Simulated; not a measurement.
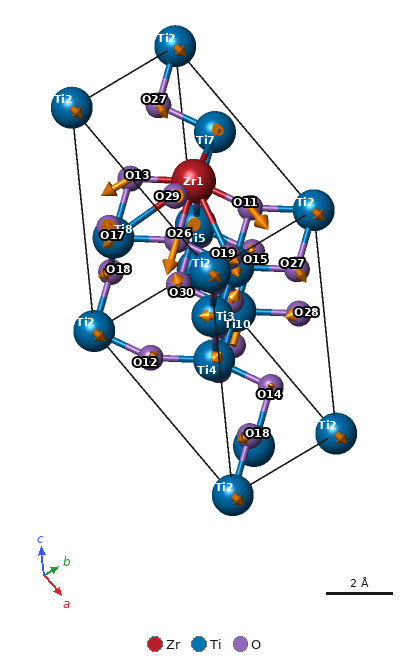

A relaxation of a defect cell of composition ZrTi$_{9}$O$_{20}$. The starting structure is drawn; orange arrows show the displacements, 10 times their true length.

The picture is a ball-and-stick view of the cell of the calculation, seen slightly off an axis.

All numbers below come from an electronic-structure code, DFT PBEsol, scalar-relativistic, plane waves, PAW.

Input
```yaml
crystal:
  lattice:
    - [-5.6531885842, 1.8843961947, -4.7791519191]
    - [-1.8843961947, -5.6531885842, 4.7791519191]
    - [1.8843961947, 5.6531885842, 4.7791519191]
  atoms:
    - { symbol: Zr, position: [0.4, 0.6, 0.8] }
    - { symbol: Ti, position: [0.0, 0.0, 0.0] }
    - { symbol: Ti, position: [0.8, 0.2, 0.6] }
    - { symbol: Ti, position: [0.6, 0.4, 0.2] }
    - { symbol: Ti, position: [0.2, 0.8, 0.4] }
    - { symbol: Ti, position: [0.7, 0.55, 0.65] }
    - { symbol: Ti, position: [0.3, 0.95, 0.85] }
    - { symbol: Ti, position: [0.1, 0.15, 0.45] }
    - { symbol: Ti, position: [0.9, 0.35, 0.05] }
    - { symbol: Ti, position: [0.5, 0.75, 0.25] }
    - { symbol: O, position: [0.7, 0.7574304757, 0.8574304757] }
    - { symbol: O, position: [0.3, 0.1574304757, 0.0574304757] }
    - { symbol: O, position: [0.1, 0.3574304757, 0.6574304757] }
    - { symbol: O, position: [0.9, 0.5574304757, 0.2574304757] }
    - { symbol: O, position: [0.5, 0.9574304757, 0.4574304757] }
    - { symbol: O, position: [0.6, 0.6074304757, 0.4074304757] }
    - { symbol: O, position: [0.2, 0.0074304757, 0.6074304757] }
    - { symbol: O, position: [1.0, 0.2074304757, 0.2074304757] }
    - { symbol: O, position: [0.8, 0.4074304757, 0.8074304757] }
    - { symbol: O, position: [0.4, 0.8074304757, 0.0074304757] }
    - { symbol: O, position: [0.7, 0.3425695243, 0.4425695243] }
    - { symbol: O, position: [0.3, 0.7425695243, 0.6425695243] }
    - { symbol: O, position: [0.1, 0.9425695243, 0.2425695243] }
    - { symbol: O, position: [0.9, 0.1425695243, 0.8425695243] }
    - { symbol: O, position: [0.5, 0.5425695243, 0.0425695243] }
    - { symbol: O, position: [0.4, 0.3925695243, 0.5925695243] }
    - { symbol: O, position: [1.0, 0.7925695243, 0.7925695243] }
    - { symbol: O, position: [0.8, 0.9925695243, 0.3925695243] }
    - { symbol: O, position: [0.6, 0.1925695243, 0.9925695243] }
    - { symbol: O, position: [0.2, 0.5925695243, 0.1925695243] }
  host:
    lattice:
      - [-1.8843961947, 1.8843961947, 4.7791519191]
      - [1.8843961947, -1.8843961947, 4.7791519191]
      - [1.8843961947, 1.8843961947, -4.7791519191]
    atoms:
      - { symbol: Ti, position: [0.0, 0.0, 0.0] }
      - { symbol: Ti, position: [0.75, 0.25, 0.5] }
      - { symbol: O, position: [0.9574304757, 0.4574304757, 0.5] }
      - { symbol: O, position: [0.2074304757, 0.2074304757, 0.0] }
      - { symbol: O, position: [0.5425695243, 0.0425695243, 0.5] }
      - { symbol: O, position: [0.7925695243, 0.7925695243, 0.0] }
basis:
  ecutwfc: 420
  xc_grid: 2
kpoints:
  mp_grid: { grid: [2, 2, 2], shift: [0.5, 0.5, 0.5] }
hamiltonian:
  xc: pbesol
scf:
  occupations: { method: gaussian, width: 0.02 }
output:
  forces: true
  stress: false
  eigenvalues: true
  charged_corrections: { defect_position: [0.4, 0.6, 0.8] }
  write_density: true
  write_potential: true
  elf: true
  volumetric_format: npy
relax:
  adjacent_minimum: "off"
  f_tol: 0.03
  max_steps: 40
```

Launched with:
```bash
dft run input.yaml --threads 8 --pin off --max-ram 16384MiB --backend cpu --events-out ev --progress --plain --runs-dir out
```

### Which element moves most?

Oxygen: up to 0.12 Å, against 0.05 Å for titanium.

### What happened in the run?

The largest moves, 0.12 Å, are those of O20 and O26. O26 goes along [0 −1 −1]. Largest moves by element: O 0.12 Å, Ti 0.05 Å. Zr stays in place. The lattice vectors keep their values. Among the contacts that change: Zr1–O20 1.983 → 2.101 Å, Zr1–O11 1.928 → 2.017 Å, Ti2–Ti7 3.043 → 2.988 Å, Zr1–Ti10 3.043 → 3.085 Å. Bond angles that change, for instance: Ti6–O26–Ti8 155.6° → 160.8°, Zr1–O11–Ti2 155.6° → 152.5°, Ti2–O11–Ti6 102.2° → 105.3°. Over 5 accepted moves (6 points after the start) the energy falls by 0.917 eV per cell of the calculation. Largest force component: 3.3 eV/Å at the start, 0.0094 eV/Å at the end. The line search rejected the trial step at point 5 of the run, counted from 0.

Limits of the set-up: the periodic images lie only 7.6 Å apart, so the values are limited by the cell's size.

Run time: the PBEsol relaxation behind this (30 atoms in its input) took 28 s (wall time) on 8 threads of Arm Neoverse V2, with a peak memory of 1.1 GiB. The machine was shared, so the time is rough. The program was a development build.
